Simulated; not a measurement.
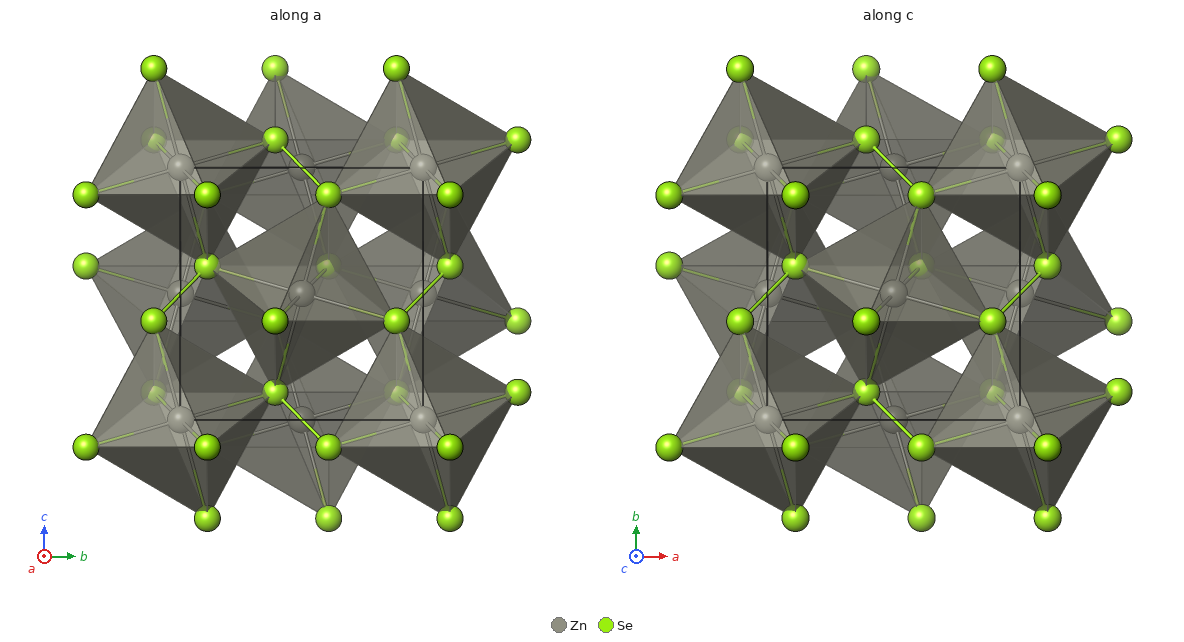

This polyhedral model is shown along the a axis and along the c axis. The edges of the conventional unit cell are marked. Some neighbours outside the box are added.

ZnSe$_{2}$, space group Pbca (No. 61), a = 6.18 Å, b = 6.18 Å, c = 6.43 Å, α = 90.00°, β = 90.00°, γ = 90.00°.

Computed with an electronic-structure code, DFT PBEsol, scalar-relativistic, plane waves, PAW. Settings: a 420 eV plane-wave basis, k-points about 0.17 Å⁻¹ apart, Gaussian smearing of 0.02 eV, no spin polarisation.

**Classify it as metallic or gapped, with the value.**

A semiconductor at this level, with a gap of 0.55 eV.

**What pressure does the calculation give for this cell?**

The computed pressure is -0.5 GPa (stretched: it would shrink). The stress isn't hydrostatic: its largest component is 1.5 GPa in size.

The structure comes from a structure listed in the Materials Project. Later steps of the study changed the cell or its atoms. The program was used for an electronic-structure calculation on it.

The run behind this (12 atoms in its input, 2 SCF iterations) took 3.1 min (wall time) on 2 threads of Arm Neoverse V2, with a peak memory of 1.3 GiB. The host was shared with other jobs. The program was a development build.
